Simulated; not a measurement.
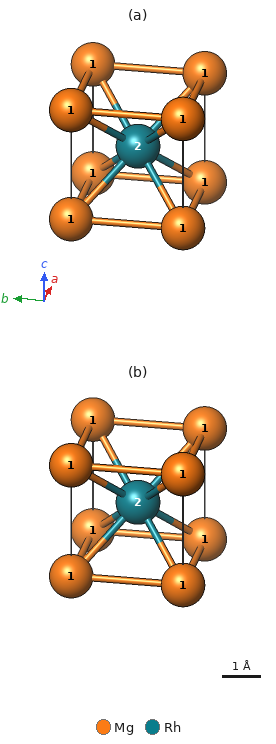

The structure of a crystal of MgRh (set up in P4/mmm) before (top) and after (bottom) a relaxation, at one scale.

Style: ball-and-stick. Shown: the cell of the calculation, from a free direction.

Case: biaxial strain in the a-b plane of -3.0 %; c and atoms relaxed.

All numbers below come from an electronic-structure code, DFT r2SCAN, scalar-relativistic, plane waves, PAW.

Input file:
```yaml
crystal:
  lattice:
    - [2.9976508071, 0.0, 0.0]
    - [0.0, 2.9976508071, 0.0]
    - [0.0, 0.0, 3.1459881667]
  atoms:
    - { symbol: Mg, position: [0.0, 0.0, 0.0] }
    - { symbol: Rh, position: [0.5, 0.5, 0.5] }
basis:
  ecutwfc: 500
kpoints:
  mp_grid: { grid: [16, 16, 16] }
hamiltonian:
  xc: r2scan
scf:
  occupations: { method: gaussian, width: 0.1 }
output:
  forces: true
  stress: true
  eigenvalues: true
relax:
  adjacent_minimum: "off"
  f_tol: 0.008
  max_steps: 40
  cell: { stress_tol: 0.015, fix: [a, b, gamma] }
```

Launched with:
```bash
dft run input.yaml --threads 1 --pin off --max-ram 2560MiB --backend cpu --events-out ev --progress --plain --runs-dir out
```

Question: Describe what moved and what it gained.

Answer: Over 3 accepted moves (4 points after the start) the energy falls by 2.2 meV per atom. All forces vanish by symmetry, so only the cell relaxes. Pressure: 6.23 GPa at the start and 3.88 GPa at the end. At 1 point the geometry stayed and the basis and grid were re-selected for the new cell (energy shift of 0.1 meV per atom at most each time). The atoms keep their places relative to the cell (all moves are under 0.005 Å). The volume changes by +1.7 %, with a = b unchanged at 2.998 Å, c 3.146 → 3.198 Å (+1.7 %). Some distances before and after: Mg1–Rh2 2.640 → 2.655 Å. The space group stays P4/mmm (No. 123).

Run time: the r2SCAN cell relaxation behind this (2 atoms in its input) took 2.1 min of wall time on one thread of Arm Neoverse V1, with a peak memory of 0.56 GiB. The host was shared, so the time is rough. The program was a development build.
